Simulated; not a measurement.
## AsPtS: an electron-density study

Space group P2_13. The cell comes from a database of computed structures, not from a measurement.

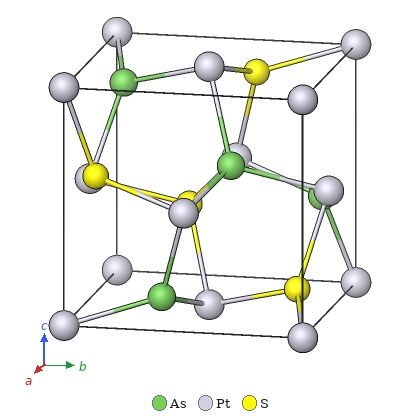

The conventional cell.

The calculation's input:

```
crystal:
  lattice:
    - [6.018478, 0.0, 0.0]
    - [0.0, 6.018478, 0.0]
    - [0.0, 0.0, 6.018478]
  atoms:
    - { symbol: As, position: [0.114653, 0.885347, 0.385347] }
    - { symbol: As, position: [0.885347, 0.385347, 0.114653] }
    - { symbol: As, position: [0.385347, 0.114653, 0.885347] }
    - { symbol: As, position: [0.614653, 0.614653, 0.614653] }
    - { symbol: Pt, position: [0.501561, 0.498439, 0.998439] }
    - { symbol: Pt, position: [0.498439, 0.998439, 0.501561] }
    - { symbol: Pt, position: [0.998439, 0.501561, 0.498439] }
    - { symbol: Pt, position: [0.001561, 0.001561, 0.001561] }
    - { symbol: S, position: [0.890587, 0.109413, 0.609413] }
    - { symbol: S, position: [0.109413, 0.609413, 0.890587] }
    - { symbol: S, position: [0.609413, 0.890587, 0.109413] }
    - { symbol: S, position: [0.390587, 0.390587, 0.390587] }
basis:
  ecutwfc: 500
  fft_grid_basis: typed
kpoints:
  mp_grid: { grid: [4, 4, 4] }
hamiltonian:
  xc: pbe
  pseudopotentials: { kind: paw }
scf:
  occupations: { method: gaussian, width: 0.05 }
output:
  forces: true
  stress: true
  eigenvalues: true
  bader: true
  write_density: true
  volumetric_format: npy
  elf: true
```

Launched as:

```sh
dft run input.yaml --threads 4 --pin off --max-ram 8192MiB --backend cpu --events-out ev --progress --plain --runs-dir out
```

The picture shows the conventional cell (a = 6.02 Å, b = 6.02 Å, c = 6.02 Å, α = 90.00°, β = 90.00°, γ = 90.00°).

Theory: DFT PBE, scalar-relativistic, plane waves, PAW.

Core electrons are frozen (PAW), so the maps are meaningful between the atoms, not at the nuclei.

### 1. Bonding charge

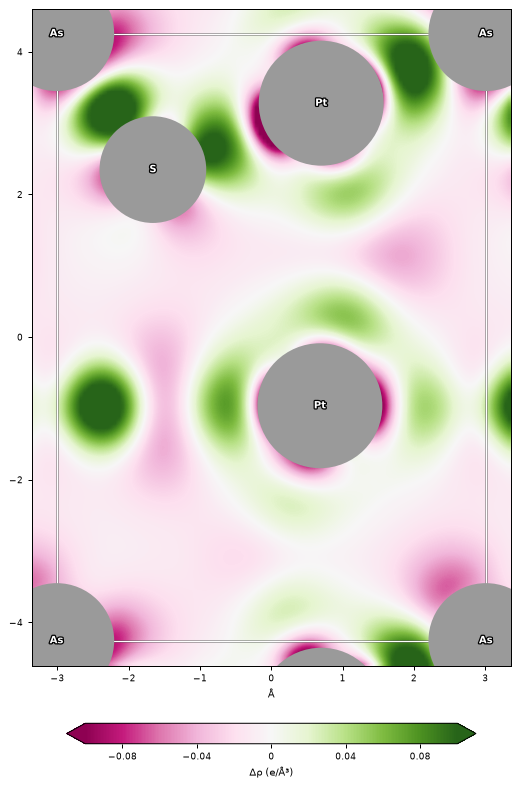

Bonding charge density, ρ(crystal) − Σ ρ(neutral atoms): a map on the (011) plane of the conventional cell, with grey discs over the atomic cores. Cores are masked to 0.8 Å (As), 0.9 Å (Pt) and 0.7 Å (S).

Describe the bonding charge.

As–S (2.34 Å): Δρ is +0.13 e/Å³ at the midpoint, with a peak of 0.15 e/Å³ 1.0 Å from S: a build-up of bond charge.
- As–Pt (2.51 Å): Δρ is +0.12 e/Å³ at the midpoint, with a peak of 0.14 e/Å³ 1.1 Å from As: a build-up of bond charge.
- Pt–S (2.54 Å): Δρ is +0.06 e/Å³ at the midpoint.
- Over the whole cell, outside the masked cores, the largest gain, 0.15 e/Å³, lies 1.1 Å from a sulfur nucleus and 1.2 Å from an arsenic one, and the largest loss lies at the edge of the masked core of Pt.
- The rearranged charge, half the integral of |Δρ|, is about 0.23 e an atom.
- Bader charges: As +0.52, Pt −0.08 and S −0.44 e.

### 2. States by energy

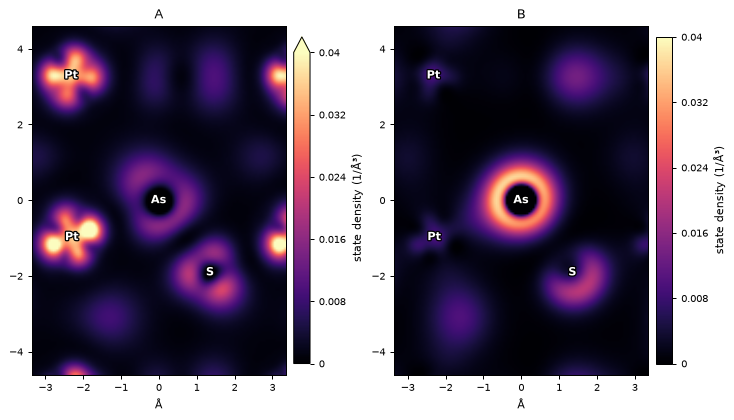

AsPtS: densities of the states in two energy windows, on the (011) plane of the conventional cell.

Match the panels to the energy ranges (zero at the Fermi level): −11.9 to −10.5 eV and −0.8 to +3.2 eV.

Panel A: −0.8 to +3.2 eV, a separate group of bands that crosses the Fermi level, mainly As 4p (40 %), Pt 5d (25 %) and S 3p (25 %).
Panel B: −11.9 to −10.5 eV, a separate group of bands, mainly As 4s (60 %), S 3s (15 %) and Pt 5d (10 %).
The characters are Löwdin shares on a minimal set of atomic orbitals.

### 3. Change of volume

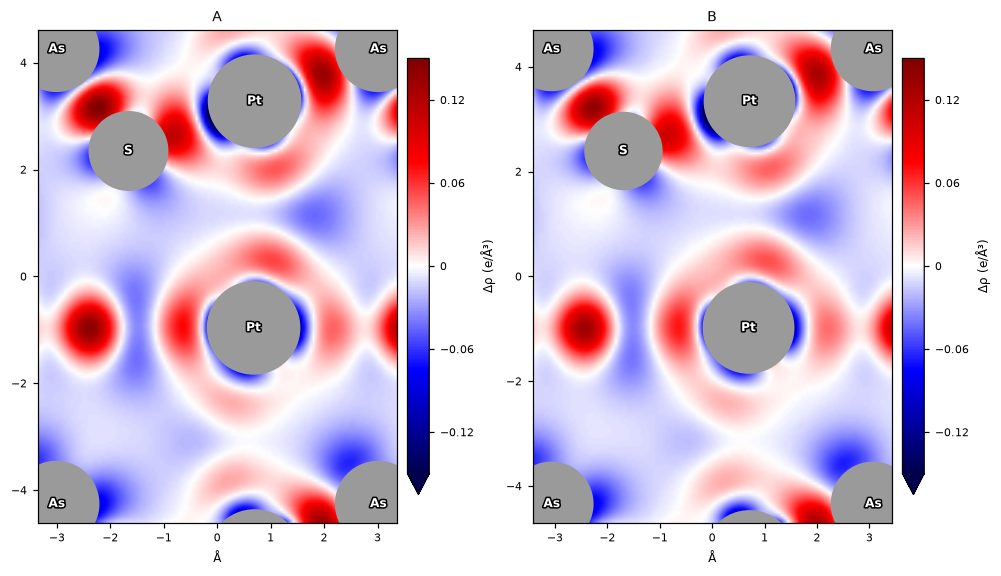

AsPtS: deformation density on the (110) plane of the conventional cell at two volumes, with the same fractional coordinates and one colour scale. Grey discs cover the cores. Panel B has 106 % of the volume of panel A.

What changes between the database cell and the scaled one?

From A to B, As–S goes from 2.34 to 2.38 Å, and Δρ at its midpoint from +0.13 to +0.12 e/Å³.
- From A to B, As–Pt goes from 2.51 to 2.56 Å, and Δρ at its midpoint from +0.123 to +0.116 e/Å³.
- From A to B, Pt–S goes from 2.54 to 2.59 Å, and Δρ at its midpoint from +0.059 to +0.057 e/Å³.
- The pressure is 0.5 GPa in A and −6.0 GPa in B.
- Bader charges in A: As +0.52, Pt −0.08 and S −0.44 e; in B: As +0.49, Pt −0.07 and S −0.43 e.
- The rearranged charge is 0.23 e an atom in A and 0.23 e in B.

### 4. Putting it together

Charge passes from As (Pauling electronegativity 2.18, the largest loss an atom) to S (2.58, the largest gain), the direction that the scale predicts; the Bader charges fall short of whole formal charges, as they usually do. The two pressures give a mean stiffness −ΔP/Δln V of about 111 GPa over this range, with the atoms held at their fractional positions.

Run times: 64 s (base cell), 30 s (state densities) and 67 s (scaled cell), on 4 threads of Arm Neoverse N1 (shared host).
